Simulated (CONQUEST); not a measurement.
## SnS2: 7 runs along one coordinate

System: SnS2 (P-3m1, 6 atoms in the cell).
Method: Kohn-Sham DFT of a periodic cell, PBEsol, PseudoDojo NC PBEsol, no spin polarisation (CONQUEST 1.3).

The 7 runs differ only in the geometry, by an even scaling of the cell at fixed fractional positions. The structure derives from an entry of the Crystallography Open Database.

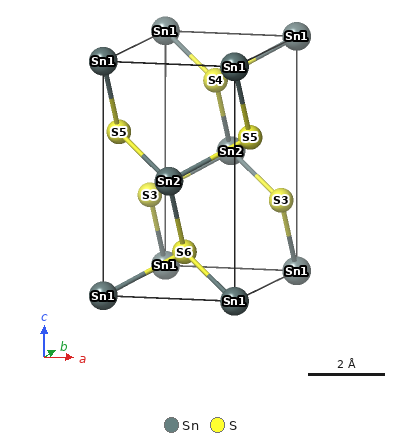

Figure 1. The structure of run 4 (ball-and-stick view of the cell of the calculation, seen slightly off an axis; atoms are numbered from 1 in the order of the input).

## Input of run 4
```
IO.Title SnS2
IO.Coordinates coords.dat
IO.FractionalAtomicCoords T
IO.Iprint 2
IO.Iprint_init 1
General.NumberOfSpecies 2
General.PseudopotentialType hamann
AtomMove.TypeOfRun static
AtomMove.FullStress T
Grid.PointsAlongX 36
Grid.PointsAlongY 60
Grid.PointsAlongZ 60
DM.SolutionMethod diagon
Diag.MPMesh T
Diag.GammaCentred T
Diag.MPMeshX 7
Diag.MPMeshY 5
Diag.MPMeshZ 4
Diag.kT 0.00183747
minE.SCTolerance 1e-6
SC.MaxIters 100
IO.AtomChargeOutput T
%block ChemicalSpeciesLabel
1 118.710 Sn
2 32.070 S
%endblock
```

Command:
```bash
Conquest
```

Lattice vectors (Å) and fractional positions of run 4:
```
   3.639000    0.000000    0.000000
   0.000000    5.868000    0.000000
   0.000000    0.000000    6.302933
Sn  0.000000  0.000000  0.000000
Sn  0.500000  0.000000  0.500000
S   0.000000  0.750000  0.333333
S   0.500000  0.750000  0.833333
S   0.000000  0.250000  0.666667
S   0.500000  0.250000  0.166667
```

Run 5 has the same physical settings and fractional positions; its lattice vectors (Å) are:
```
   3.663100    0.000000    0.000000
   0.000000    5.906862    0.000000
   0.000000    0.000000    6.344675
```

## Results, with one run withheld

```csv
run,volume per atom (Å³),"free energy per atom, from the lowest run given (meV)",pressure (GPa),gap on the mesh (eV)
1,21.086,52.47,9.06,1.40
2,21.535,30.39,6.68,1.35
3,21.983,14.75,4.47,1.31
4,22.432,5.13,2.48,1.27
5,22.880,?,?,?
6,23.329,0.00,−0.55,1.18
7,23.778,3.66,−2.03,1.14
```

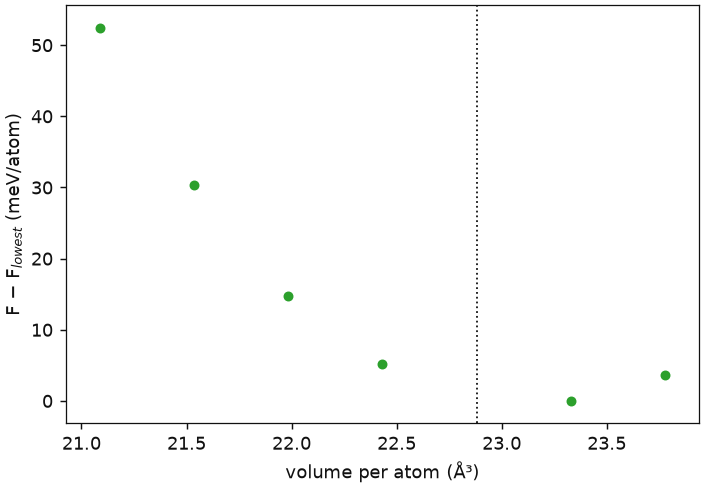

Figure 2. Free energy per atom of the runs given; the dotted line marks run 5.

Fit the runs given and predict run 5.

A cubic polynomial in V^(−2/3) (the Birch–Murnaghan form), fitted to the 6 runs given, misses them by at most 0.09 meV per atom. With x = V^(−2/3) − 0.12613 Å⁻², it reads F = 6.9157 + 4955.9 x + 8.6314e+05 x² + 5.865e+06 x³ (meV per atom). At run 5 it gives 0.33 meV per atom, and the run itself gives 0.48. The slope of the fit gives a pressure −dF/dV of 0.86 GPa there, and the run prints 0.95 GPa. The two needn't agree exactly: the fit is approximate, and the printed stress is taken on a finite basis. The fit has its minimum at 23.134 Å³ per atom, where V d²F/dV² gives 75.7 GPa. Cell shape and fractional positions are held, so this is the stiffness under even scaling; the relaxed bulk modulus wasn't computed and can be far lower in a crystal of layers, chains or molecules like this one. The gap on the mesh goes, without turning, from 1.40 eV in run 1 to 1.14 eV in run 7; run 5 has 1.22 eV. These are gaps of this functional on this mesh, which can miss the band edges; they aren't the measured gap.

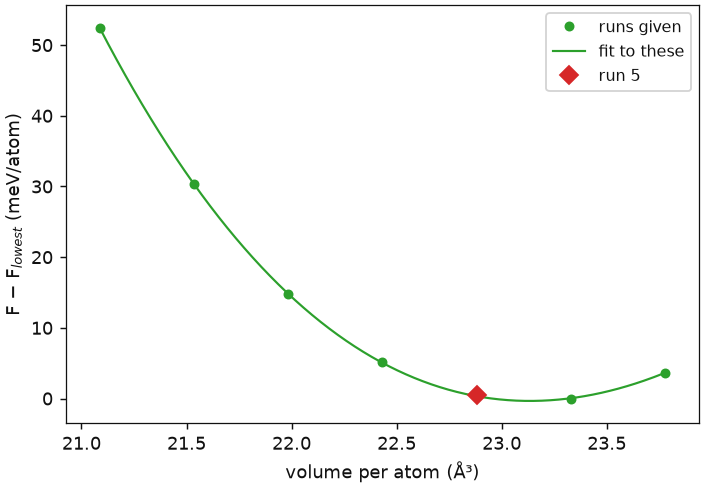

Figure 3. The fit and the withheld run.

## Some lines of the output (run 5)
```
[...]
      Using Fermi-Dirac smearing
          DFT Total Energy                 :      -201.282619016141126 Ha
          DFT Total Energy                 :      -201.334590889590231 Ha
          DFT Total Energy                 :      -201.357984008503649 Ha
          DFT Total Energy                 :      -201.359767250787257 Ha
          DFT Total Energy                 :      -201.359956411656185 Ha
          DFT Total Energy                 :      -201.359961986054373 Ha
          DFT Total Energy                 :      -201.359961989077647 Ha
      |* DFT total energy        =      -201.359961989077647 Ha
    force: Average pressure:      0.94522516 GPa
```

Notes: With a small basis of atomic orbitals these values can differ much from converged plane-wave results.

Run times: 7 timed runs behind this (PBEsol equation of state) took 51 to 88 s of wall time each (median 79 s), on one thread of Intel Xeon Platinum 8375C (Ice Lake). The hosts were shared with other jobs, which can slow a run.
